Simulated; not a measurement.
Consider InP.

```yaml
crystal:
  lattice:
    - [5.45647, 0.00000, 0.00000]
    - [0.00000, 5.45647, 0.00000]
    - [0.00000, 0.00000, 5.45647]
  atoms:
    - { symbol: In, position: [0.00000, 0.00000, 0.00000] }
    - { symbol: In, position: [0.50000, 0.50000, 0.00000] }
    - { symbol: In, position: [0.50000, 0.00000, 0.50000] }
    - { symbol: In, position: [0.00000, 0.50000, 0.50000] }
    - { symbol: P, position: [0.50000, 0.00000, 0.00000] }
    - { symbol: P, position: [0.00000, 0.50000, 0.00000] }
    - { symbol: P, position: [0.00000, 0.00000, 0.50000] }
    - { symbol: P, position: [0.50000, 0.50000, 0.50000] }
```

Space group Fm-3m.

Computed with DFT PBEsol, scalar-relativistic, plane waves, PAW.

Question: What will maps of the valence pseudo-density and electron localisation function show?

Answer: In–P (2.73 Å): the density is about 0.31 e/Å³ at the midpoint; the ELF peaks at about 0.85 in the valence shell of P, 0.9 Å from its nucleus, and drops to about 0.20 between the two atoms.

Question: Does the calculation give a band gap?

Answer: It has no gap at the Fermi level at this level of theory.

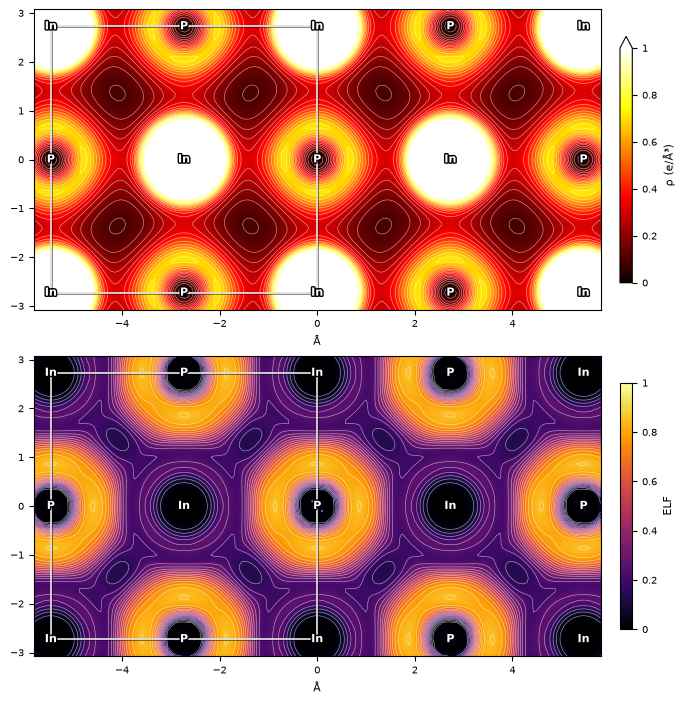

Computed valence pseudo-density and electron localisation function on the (010) plane of the conventional cell, in this order. 

Time and hardware: a run of the PBEsol cell relaxation behind this (2 atoms in its input) took 15 s on 2 threads of Arm Neoverse N1. Command: `dft run input.yaml --threads 2 --pin off --max-ram 6144MiB --backend cpu --events-out ev --progress --plain --runs-dir out`. The host was shared, so the time is rough. The program was a development build.
